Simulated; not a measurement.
# Geometry relaxation of AlCu (part 1 of 2)

AlCu (C2/m, 10 atoms in the cell), computed with DFT PBEsol, scalar-relativistic, plane waves, PAW, no spin polarisation.

The structure derives from an entry of the Crystallography Open Database.

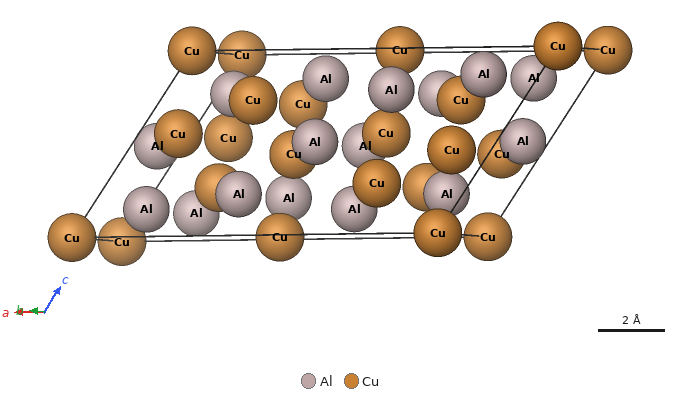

*The structure as given in the input (spheres-only view of the cell 2 times as large as that of the calculation, set on its symmetry axes, seen at an oblique angle). An atom can appear more than once, as a periodic image.*

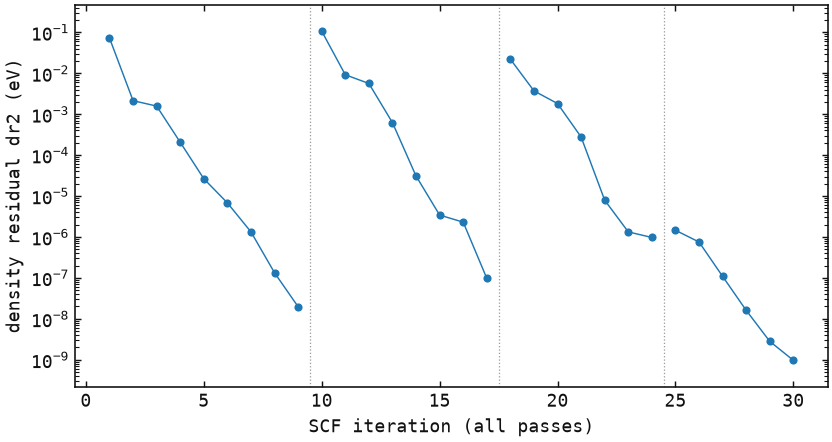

*Convergence of the self-consistent field: density residual dr2 against the SCF iteration. The dotted lines part the SCF passes of the relaxation: geometry steps, rejected trials and re-solves on a re-selected basis.*

The passes take 9, 8, 7 and 6 iterations.

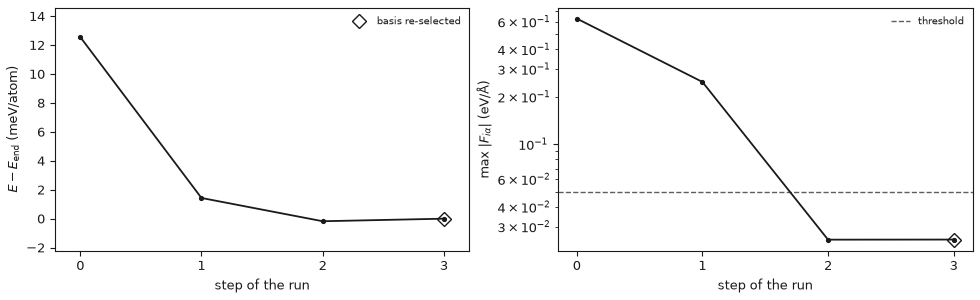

*Progress of the relaxation, step by step (the first geometry is step 0 here and step 1 in the log).*

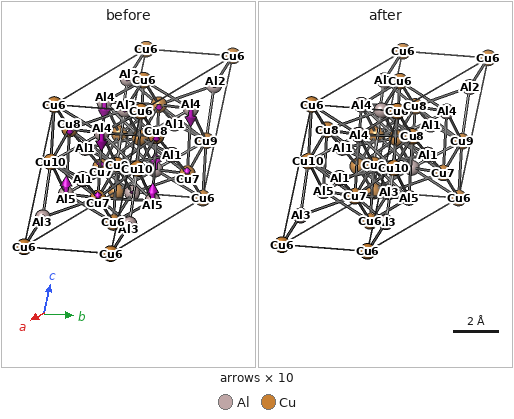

*Before (left) and after (right) the relaxation, at one scale (ball-and-stick view of the cell 2 times as large as that of the calculation, set on its symmetry axes, seen slightly off an axis). The pink arrows give the displacements (without the part carried along by the change of the cell), magnified 10 times.*

After 2 geometry steps the energy has fallen by 12.7 meV per atom. The largest force component goes from 0.63 to 0.025 eV/Å. Pressure: −3.51 GPa at the start and 0.21 GPa at the end. The largest moves relative to the cell, 0.085 Å, are those of Al4 and Al5. By element the largest moves are Al 0.085 Å, Cu 0.034 Å. Cell: a 12.065 → 11.949 Å (−1.0 %), b 4.105 → 4.053 Å (−1.3 %), c 6.913 → 6.805 Å (−1.6 %), β 125.0° → 124.5°. Volume −3.2 %. Among the contacts that change: Al4–Cu7 2.901 → 2.749 Å, Al4–Al5 2.749 → 2.887 Å, Al4–Cu10 2.606 → 2.530 Å, Al4–Cu9 2.729 → 2.663 Å. The space group stays C2/m (No. 12). A last SCF at the same geometry on a re-selected plane-wave basis shifts the energy by +0.2 meV per atom. (Atoms are counted from 1 in the order of the input.)

These pictures come from the run below.

Input:
```yaml
crystal:
  lattice:
    - [6.0326693261, -2.0525, 0.0]
    - [6.0326693261, 2.0525, 0.0]
    - [-3.9605040429, 0.0, 5.6660371475]
  atoms:
    - { symbol: Al, position: [0.5, 0.5, 0.5] }
    - { symbol: Al, position: [0.155, 0.155, 0.853] }
    - { symbol: Al, position: [0.845, 0.845, 0.147] }
    - { symbol: Al, position: [0.382, 0.382, 0.777] }
    - { symbol: Al, position: [0.618, 0.618, 0.223] }
    - { symbol: Cu, position: [0.0, 0.0, 0.0] }
    - { symbol: Cu, position: [0.256, 0.256, 0.272] }
    - { symbol: Cu, position: [0.744, 0.744, 0.728] }
    - { symbol: Cu, position: [0.109, 0.109, 0.446] }
    - { symbol: Cu, position: [0.891, 0.891, 0.554] }
basis:
  ecutwfc: 420
kpoints:
  mp_grid: { grid: [6, 6, 6] }
hamiltonian:
  xc: pbesol
scf:
  occupations: { method: gaussian, width: 0.1 }
output:
  forces: true
  stress: true
  eigenvalues: true
relax:
  adjacent_minimum: "off"
  f_tol: 0.05
  max_steps: 80
  cell: { stress_tol: 0.5 }
```

Run as:
```bash
dft run input.yaml --threads 1 --pin off --max-ram 2560MiB --backend cpu --events-out ev --progress --plain --runs-dir out
```

The program's output:
```
Engine: dft, x86_64-unknown-linux-gnu
Pseudopotentials: kind: paw
Pseudopotential: Al, paw, valence charge 3, recommended cutoff 420 eV (normal), Al.paw
Pseudopotential: Cu, paw, valence charge 19, recommended cutoff 420 eV (normal), Cu.paw
Functional definition: PBEsol
  exchange = pbesol_x
  correlation = pbesol_c
Crystal: 10 atoms, lattice volume = 140.314 Å³
Basis set: ecut = 420 eV, 2765 PW (Γ), exchange–correlation on 90×90×96 points (8 copies of the dense FFT grid, shifted against one another)
Bands: 66, of which v1, the nominal top of the filled ones, is band 55 counted from 1 (54 counted from 0)
Symmetry: 4 space group operations
Space group: C2/m (ITA 12), of the structure as read, at distance tolerance 5.2e-5 Å
k-points: 68 of 216
Non-local potential: Al, projectors of the file, l = 0: 2, l = 1: 2, l = 2: 1
Non-local potential: Cu, projectors of the file, l = 0: 3, l = 1: 2, l = 2: 3, l = 3: 1
PAW form: soft (Blöchl's): semilocal exchange-correlation on the pseudo side does not see the compensation charge
PAW frozen core: Al, regenerated for the run's functional, and the local potential with it (the file was generated under x = pbe(κ = 0.804, μ = 0.2195149727645171), c = pbe(β = 0.06672455060314922))
PAW frozen core: Cu, regenerated for the run's functional, and the local potential with it (the file was generated under x = pbe(κ = 0.804, μ = 0.2195149727645171), c = pbe(β = 0.06672455060314922))
PAW one-centre angular grid: Al, 110 points (default); XC on 64 Gauss nodes
PAW one-centre angular grid: Cu, 590 points (default); XC on 64 Gauss nodes
Initial density: superposition of atomic densities (neutral atoms: chi_scale 0, normalization atom), corrected by the library's trained network
Initial wavefunctions: pseudopotential atomic-orbital guess
Functional: x = pbesol(κ = 0.804, μ = 0.12345679012345678), c = pbesol(β = 0.046)
SCF iter   1: F=—  HF=-35568.808496 eV  |F-HF|=—  |Δ(HF+E_count)|=         —  Δρ=9.97e-3  dr2=7.28e-2  ethr=1.77e-3  ⟨swp⟩=7.0  Hψ=18038  notcnv=0  defer=45
preconditioner: auto → Kerker (q_TF=auto, 2.620 Å⁻¹)  [metal: Δε(μ)=0.035 eV  Ē_g=7.376 eV  σ=0.100 eV  W_gap=0.19  n_scr=46 (ndim 8)  ℏωp=26.2 eV  f_vac=0.000  D(μ)=2.47/eV (n_scr^D=14)]
SCF iter   2: F=—  HF=-35568.792155 eV  |F-HF|=—  |Δ(HF+E_count)|=   1.63e-2  Δρ=1.21e-3  dr2=2.14e-3  ethr=6.62e-5  ⟨swp⟩=2.0  Hψ=7681  notcnv=0  defer=205
SCF iter   3: F=—  HF=-35568.791367 eV  |F-HF|=—  |Δ(HF+E_count)|=   7.88e-4  Δρ=1.19e-3  dr2=1.58e-3  ethr=1.94e-6  ⟨swp⟩=2.1  Hψ=6284  notcnv=0  defer=205
SCF iter   4: F=—  HF=-35568.791019 eV  |F-HF|=—  |Δ(HF+E_count)|=   3.48e-4  Δρ=3.25e-4  dr2=2.06e-4  ethr=1.44e-6  ⟨swp⟩=1.6  Hψ=5245  notcnv=0  defer=205
SCF iter   5: F=—  HF=-35568.790974 eV  |F-HF|=—  |Δ(HF+E_count)|=   4.50e-5  Δρ=1.26e-4  dr2=2.65e-5  ethr=1.88e-7  ⟨swp⟩=2.2  Hψ=6401  notcnv=0  defer=205
SCF iter   6: F=—  HF=-35568.790932 eV  |F-HF|=—  |Δ(HF+E_count)|=   4.24e-5  Δρ=8.00e-5  dr2=6.80e-6  ethr=2.41e-8  ⟨swp⟩=2.0  Hψ=6435  notcnv=0  defer=205
SCF iter   7: F=—  HF=-35568.790931 eV  |F-HF|=—  |Δ(HF+E_count)|=   1.07e-6  Δρ=2.66e-5  dr2=1.33e-6  ethr=6.18e-9  ⟨swp⟩=2.0  Hψ=6228  notcnv=0  defer=205
SCF iter   8: F=—  HF=-35568.790930 eV  |F-HF|=—  |Δ(HF+E_count)|=   1.58e-7  Δρ=6.49e-6  dr2=1.33e-7  ethr=1.21e-9  ⟨swp⟩=2.5  Hψ=6915  notcnv=0  defer=205
SCF iter   9: F=-35568.790930 eV  HF=-35568.790930 eV  |F-HF|=2.73e-8  |Δ(HF+E_count)|=   2.45e-8  Δρ=4.26e-6  dr2=1.97e-8  ethr=9.09e-11  ⟨swp⟩=9.1  Hψ=18146  notcnv=0
SCF 1 converged in 9 iterations: F = -35568.790930 eV  dr2 = 1.97e-8
  greatest PAW one-centre occupation: 1.000 electrons in one spin orbital (limit 2), on the Cu atom at site 9 (counted from 0), in its partial waves of l = 0
relax step   1: F+E_penalty+E_count = -35568.79093030 eV  Δ(F+E_penalty+E_count) = +0.000e0 eV  max|allowed force component| = 6.284e-1 eV/Å  Δτ_max = 0.0000 Å  P = -3.512 GPa  Ω = 140.314 Å³  (9 SCF iters, dr2 threshold 1.00e-7 eV, accepted)
Crystal: 10 atoms, lattice volume = 137.093 Å³
Basis set: ecut = 420 eV, 2703 PW (Γ), exchange–correlation on 90×90×96 points (8 copies of the dense FFT grid, shifted against one another)
Initial density: handed on by an earlier stage of this run
Initial wavefunctions: those handed on with the density
iter 1 solved again at ethr=9.58e-5 eV; its pass at ethr=3.10e-3 eV (dr2=1.05e-1 eV) is discarded
SCF iter   1: F=—  HF=-35568.923468 eV  |F-HF|=—  |Δ(HF+E_count)|=         —  Δρ=1.01e-2  dr2=1.07e-1  ethr=9.58e-5  ⟨swp⟩=1.4  Hψ=19614  notcnv=0
preconditioner: auto → Kerker (q_TF=auto, 2.630 Å⁻¹)  [metal: Δε(μ)=0.034 eV  Ē_g=7.509 eV  σ=0.100 eV  W_gap=0.18  n_scr=46 (ndim 8)  ℏωp=26.5 eV  f_vac=0.000  D(μ)=2.31/eV (n_scr^D=10)]
SCF iter   2: F=—  HF=-35568.906595 eV  |F-HF|=—  |Δ(HF+E_count)|=   1.69e-2  Δρ=2.06e-3  dr2=9.20e-3  ethr=9.58e-5  ⟨swp⟩=2.0  Hψ=6729  notcnv=0
SCF iter   3: F=—  HF=-35568.903399 eV  |F-HF|=—  |Δ(HF+E_count)|=   3.20e-3  Δρ=1.65e-3  dr2=5.64e-3  ethr=8.37e-6  ⟨swp⟩=2.0  Hψ=6072  notcnv=0
SCF iter   4: F=—  HF=-35568.902308 eV  |F-HF|=—  |Δ(HF+E_count)|=   1.09e-3  Δρ=4.85e-4  dr2=6.21e-4  ethr=5.13e-6  ⟨swp⟩=2.6  Hψ=6795  notcnv=0
SCF iter   5: F=—  HF=-35568.902219 eV  |F-HF|=—  |Δ(HF+E_count)|=   8.86e-5  Δρ=7.58e-5  dr2=3.09e-5  ethr=5.65e-7  ⟨swp⟩=2.4  Hψ=6587  notcnv=0
SCF iter   6: F=—  HF=-35568.902221 eV  |F-HF|=—  |Δ(HF+E_count)|=   1.97e-6  Δρ=4.05e-5  dr2=3.43e-6  ethr=2.81e-8  ⟨swp⟩=2.0  Hψ=6623  notcnv=0
SCF iter   7: F=—  HF=-35568.902221 eV  |F-HF|=—  |Δ(HF+E_count)|=   1.24e-7  Δρ=5.25e-5  dr2=2.30e-6  ethr=9.09e-10  ⟨swp⟩=6.5  Hψ=19118  notcnv=0
SCF iter   8: F=-35568.902220 eV  HF=-35568.902220 eV  |F-HF|=4.58e-8  |Δ(HF+E_count)|=   6.19e-7  Δρ=7.68e-6  dr2=9.76e-8  ethr=9.09e-10  ⟨swp⟩=2.2  Hψ=16519  notcnv=0
SCF 2 converged in 8 iterations: F = -35568.902220 eV  dr2 = 9.76e-8
relax step   2: F+E_penalty+E_count = -35568.90222032 eV  Δ(F+E_penalty+E_count) = -1.113e-1 eV  max|allowed force component| = 2.488e-1 eV/Å  Δτ_max = 0.0504 Å  P = -0.989 GPa  Ω = 137.093 Å³  energy of the carried Pulay correction = +1.379e-3 eV  (8 SCF iters, dr2 threshold 1.00e-6 eV, accepted)
Crystal: 10 atoms, lattice volume = 135.810 Å³
Basis set: ecut = 420 eV, 2677 PW (Γ), exchange–correlation on 90×90×96 points (8 copies of the dense FFT grid, shifted against one another)
iter 1 solved again at ethr=1.98e-5 eV; its pass at ethr=3.10e-3 eV (dr2=2.18e-2 eV) is discarded
SCF iter   1: F=—  HF=-35568.923719 eV  |F-HF|=—  |Δ(HF+E_count)|=         —  Δρ=4.64e-3  dr2=2.21e-2  ethr=1.98e-5  ⟨swp⟩=1.6  Hψ=19171  notcnv=0
preconditioner: auto → Kerker (q_TF=auto, 2.634 Å⁻¹)  [metal: Δε(μ)=0.023 eV  Ē_g=7.625 eV  σ=0.100 eV  W_gap=0.13  n_scr=46 (ndim 8)  ℏωp=26.7 eV  f_vac=0.000  D(μ)=2.31/eV (n_scr^D=10)]
SCF iter   2: F=—  HF=-35568.919796 eV  |F-HF|=—  |Δ(HF+E_count)|=   3.92e-3  Δρ=1.36e-3  dr2=3.72e-3  ethr=1.98e-5  ⟨swp⟩=2.0  Hψ=5715  notcnv=0
SCF iter   3: F=—  HF=-35568.918782 eV  |F-HF|=—  |Δ(HF+E_count)|=   1.01e-3  Δρ=9.10e-4  dr2=1.82e-3  ethr=3.38e-6  ⟨swp⟩=2.8  Hψ=8015  notcnv=0
SCF iter   4: F=—  HF=-35568.918405 eV  |F-HF|=—  |Δ(HF+E_count)|=   3.77e-4  Δρ=3.14e-4  dr2=2.77e-4  ethr=1.65e-6  ⟨swp⟩=2.0  Hψ=6428  notcnv=0
SCF iter   5: F=—  HF=-35568.918315 eV  |F-HF|=—  |Δ(HF+E_count)|=   9.01e-5  Δρ=4.45e-5  dr2=7.92e-6  ethr=2.51e-7  ⟨swp⟩=2.0  Hψ=5640  notcnv=0
SCF iter   6: F=—  HF=-35568.918317 eV  |F-HF|=—  |Δ(HF+E_count)|=   2.07e-6  Δρ=2.68e-5  dr2=1.33e-6  ethr=7.20e-9  ⟨swp⟩=2.0  Hψ=6659  notcnv=0
SCF iter   7: F=-35568.918315 eV  HF=-35568.918317 eV  |F-HF|=1.51e-6  |Δ(HF+E_count)|=   8.20e-8  Δρ=3.38e-5  dr2=9.72e-7  ethr=9.09e-10  ⟨swp⟩=6.3  Hψ=18314  notcnv=0
SCF 3 converged in 7 iterations: F = -35568.918315 eV  dr2 = 9.72e-7
relax step   3: F+E_penalty+E_count = -35568.91831535 eV  Δ(F+E_penalty+E_count) = -1.610e-2 eV  max|allowed force component| = 2.476e-2 eV/Å  Δτ_max = 0.0361 Å  P = +0.217 GPa  Ω = 135.810 Å³  energy of the carried Pulay correction = +1.938e-3 eV  (7 SCF iters, dr2 threshold 1.00e-6 eV, accepted)
Initial wavefunctions: pseudopotential atomic-orbital guess (no wavefunctions were taken with the density)
iter 1 solved again at ethr=2.40e-7 eV; its pass at ethr=3.10e-3 eV (dr2=2.64e-4 eV) is discarded
```

A run of the PBEsol cell relaxation behind this (10 atoms in its input) took 5.2 min of wall time on one thread of Intel Xeon at 2.5 GHz (Skylake/Cascade Lake), with a peak memory of 0.76 GiB. The host was shared with other jobs. The program was a development build.
